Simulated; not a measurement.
Consider Ga$_{17}$GeN$_{18}$ (cell charge +1, with a compensating background) (cell with a defect).

```
CELL_PARAMETERS angstrom
4.77420 2.75639 -5.18520
0.00000 -5.51277 -5.18520
-4.77420 2.75639 -5.18520
ATOMIC_POSITIONS crystal
Ge 0.05588 0.38922 0.05588
Ga 0.05684 0.05314 0.38919
Ga 0.38919 0.39018 0.71981
Ga 0.71981 0.39018 0.38919
Ga 0.38919 0.05314 0.05684
Ga 0.05684 0.72253 0.71981
Ga 0.38949 0.72283 0.38949
Ga 0.72175 0.05508 0.72175
Ga 0.71981 0.72253 0.05684
Ga 0.77732 0.11065 0.11375
Ga 0.77735 0.77810 0.44476
Ga 0.11375 0.11065 0.77732
Ga 0.44476 0.11068 0.44476
Ga 0.11286 0.77822 0.11286
Ga 0.77732 0.44708 0.77732
Ga 0.11286 0.44619 0.44489
Ga 0.44476 0.77810 0.77735
Ga 0.44489 0.44619 0.11286
N 0.93430 0.26763 0.93430
N 0.93040 0.92969 0.26325
N 0.26325 0.26373 0.59636
N 0.59636 0.26373 0.26325
N 0.26325 0.92969 0.93040
N 0.93040 0.59658 0.59636
N 0.26375 0.59709 0.26375
N 0.59682 0.93016 0.59682
N 0.59636 0.59658 0.93040
N 0.98782 0.32115 0.31130
N 0.98561 0.98690 0.65357
N 0.31130 0.32115 0.98782
N 0.65357 0.31895 0.65357
N 0.31909 0.98591 0.31909
N 0.98782 0.64463 0.98782
N 0.31909 0.65242 0.65257
N 0.65357 0.98690 0.98561
N 0.65257 0.65242 0.31909
```

Method: DFT PBEsol, scalar-relativistic, plane waves, PAW.

### Predict the valence pseudo-density and electron localisation function between the atoms.

Ge–N (1.89 Å): ρ at the midpoint is about 0.91 e/Å³; the ELF peaks at about 0.85 in the valence shell of N, 0.7 Å from its nucleus, and is about 0.60 at the midpoint.
Ga–N (1.93 Å): ρ is about 0.76 e/Å³ halfway; the ELF peaks at about 0.85 in the valence shell of N, 0.7 Å from its nucleus, and is about 0.50 at the midpoint.
Ga–N (1.96 Å): ρ at the midpoint is about 0.73 e/Å³; the ELF peaks at about 0.85 in the valence shell of N, 0.7 Å from its nucleus, and is about 0.45 at the midpoint.

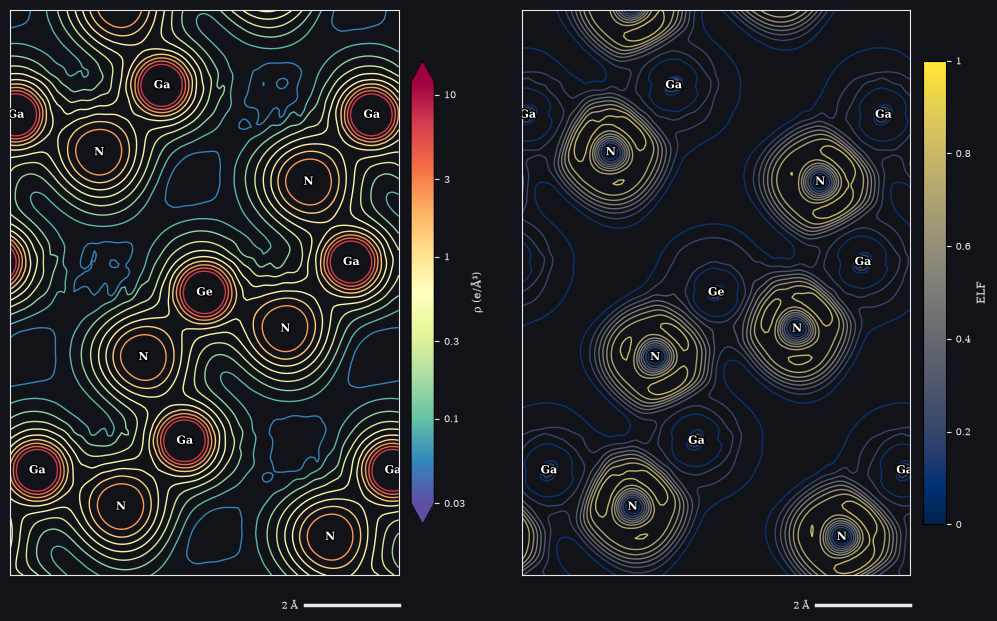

Computed valence pseudo-density and electron localisation function on the (101̄) plane of the calculation cell, in this order. 

The PBEsol relaxation behind this (36 atoms in its input) took 16 s of wall time on 8 threads of Arm Neoverse V2, with a peak memory of 1.2 GiB. The command was `dft run input.yaml --threads 8 --pin off --max-ram 16384MiB --backend cpu --events-out ev --progress --plain --runs-dir out`. The host was shared with other jobs. The program was a development build.
